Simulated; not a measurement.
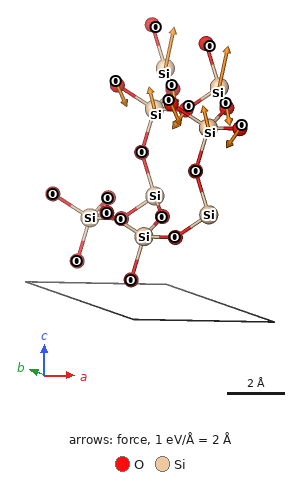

Starting geometry of a slab of composition Si₄O₉ (cut from the I-42d phase) with the computed forces as orange arrows. A ball-and-stick model of the 1 × 2 repeat of the cell, outlined in the plane, without the vacuum, seen slightly off an axis.

Case: clean slab, lower half held. The slab is the (1 0 1) face of SiO2. 6 atoms are held fixed.

These are results of DFT PBE, scalar-relativistic, plane waves, PAW, not measurements. (plane-wave cutoff 420 eV; k-point mesh 6 × 6 × 1; occupations gaussian; smearing width 0.05 eV; no spin polarisation; dipole correction; atoms relaxed in a fixed cell; force threshold 0.03 eV/Å; at most 70 steps)

> What follows when this structure is relaxed?

It isn't relaxed: the largest force vector, on a Si atom, is 0.76 eV/Å. The final displacements have little in common with the starting forces (cosine between the two patterns 0.05). The atom that moves furthest is an O atom (0.77 Å at 54° to the normal (+c side)). Largest moves by element: O 0.77 Å, Si 0.44 Å. The lattice vectors keep their values. Among the contacts that change: O–Si 1.626 → 1.640 Å. Among the angles between lasting bonds that change: Si–O–Si 146.9° → 163.3°, O–Si–O 110.9° → 105.6°, O–Si–O 108.8° → 112.0°. After 13 accepted moves (17 points after the start) the energy has fallen by 45.0 meV per cell of the calculation. Largest force component left free by the constraints: 0.75 eV/Å at the start, 0.022 eV/Å at the end. The line search rejected the trial steps at points 7, 10, 12 of the run, counted from 0. 1 step only repeated the SCF at the same geometry. The forces were under the threshold at step 8 (counted from 0), but the run went on from there. The run took 2.5 min on 4 threads of AMD EPYC 9B45 (Zen 5), on a shared host, peak memory 1.2 GiB.
